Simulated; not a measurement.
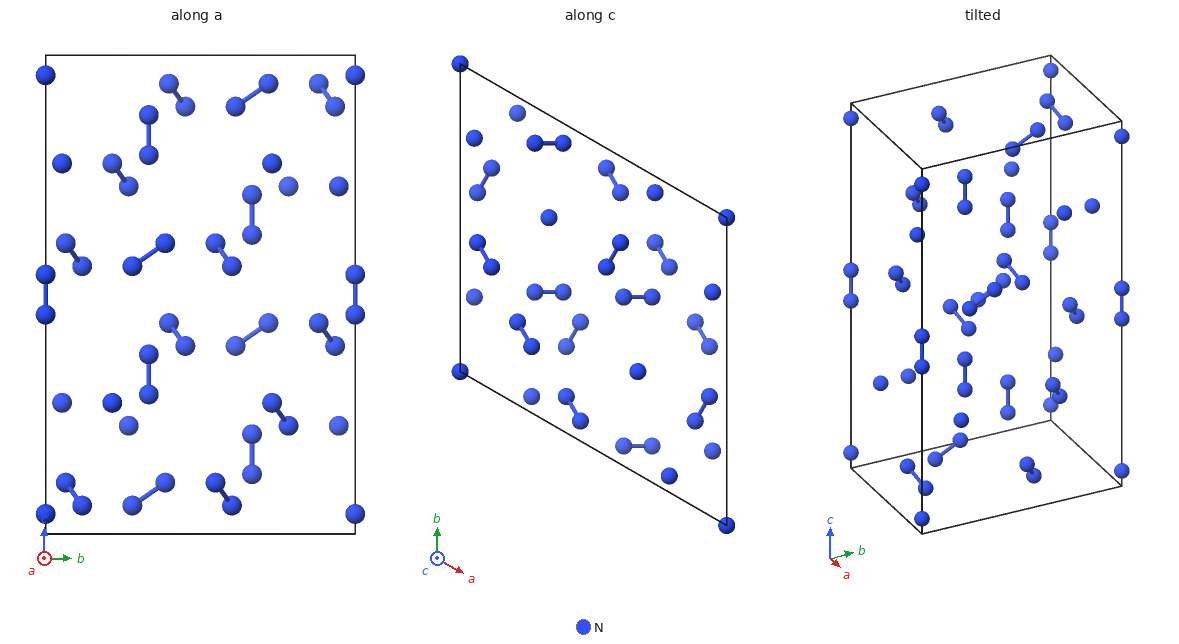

An orthographic ball-and-stick view of the structure, along the a axis, along the c axis and slightly off an axis. The lines enclose the conventional unit cell; boundary atoms appear with their images.

Cell dimensions are a = 9.862 Å, b = 9.862 Å, c = 13.207 Å, α = 90.00°, β = 90.00°, γ = 120.00°.

Sticks mark N–N up to 1.65 Å (cut-off distances).

The composition is N.

> What are the crystal system and the lattice centring?

Rhombohedral (trigonal R) lattice; the crystal system is trigonal.

> How many neighbours does N have, and of what kind?

Each N has one N at about 1.1 Å.

> Is the bonded network molecular, chain-like, layered or three-dimensional?

The bonds build separate N2 groups.

The structure comes from a structure listed in the Materials Project. Earlier steps of the study may have refined or changed the cell and positions. It was run through an electronic-structure code as a DFT input.

At this level of theory the cell isn't at rest (force components up to 1.8 eV/Å), so its distances can differ from those at equilibrium, the more so the softer the solid.

The run behind this (16 atoms in its input) took 76 s of wall time on one thread of Arm Neoverse V1. Launch command: `dft run input.yaml --threads 1 --pin off --max-ram 2560MiB --backend cpu --events-out ev --progress --plain --runs-dir out`. The host was shared, so the time is rough. The program was a development build.
